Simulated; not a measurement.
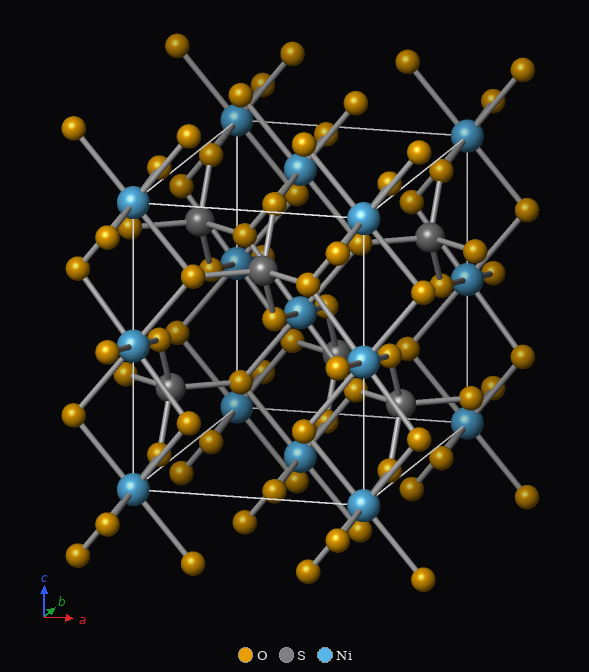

This ball-and-stick model is shown slightly off an axis. The wireframe shows the conventional unit cell. Some neighbours outside the box are added. Cell: a = 5.19 Å, b = 7.90 Å, c = 6.39 Å, α = 90.00°, β = 90.00°, γ = 90.00°.

Origin: a structure as deposited in the Crystallography Open Database, scaled to 102.3 % of the listed volume; unrelaxed. It was run through an electronic-structure code as a DFT input.

> Describe the arrangement of the atoms.

The formula is NiSO4. The symmetry is that of Cmcm (No. 63), on a base-centred orthorhombic lattice. It has 24 atoms to the cell (4 Ni, 4 S, 16 O). Around each S lie four O in a tetrahedral arrangement at about 1.5 to 1.6 Å. The Ni atoms are each bonded to six O in a distorted octahedral arrangement at about 2.0 to 2.1 Å. O takes two kinds of site: 8f with one S and one Ni in a bent arrangement (about 1.5 Å to S, 2.0 Å to Ni); 8g with two Ni and one S (about 2.1 Å to Ni, 1.6 Å to S). The bonds build a three-dimensional framework.

Theory: DFT, PAW plane waves, PBE. Numerical settings: E_cut = 420 eV, k-points about 0.36 Å⁻¹ apart, Fermi-Dirac smearing of 0.01 eV, collinear spins.

> Which atoms carry magnetic moments in this run, and how do they order?

The state reached is antiferromagnetic. Sizes: Ni 1.5 μB; net moment 0.0 μB in the run's cell of 12 atoms.

> What is the electronic character?

A semiconductor at this level, with a gap of 1.31 eV on the k-mesh.

> Give the Bader charge of each element.

Ni +1.32 e; S +3.27 e; O -1.17 to -1.12 e.

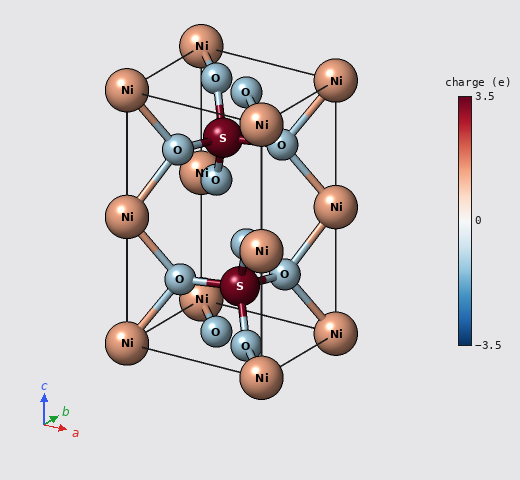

The atoms coloured by those charges. The run's cell of 12 atoms is drawn, so axes and origin can differ from the first picture.

> Can this geometry be taken as optimised?

No. The largest force is 3.34 eV/Å, on O. The pressure is -9.5 GPa, so the cell would contract.

The run behind this (12 atoms in its input) took 84 s (wall time) on 2 threads (processor not recorded). The program was a development build.
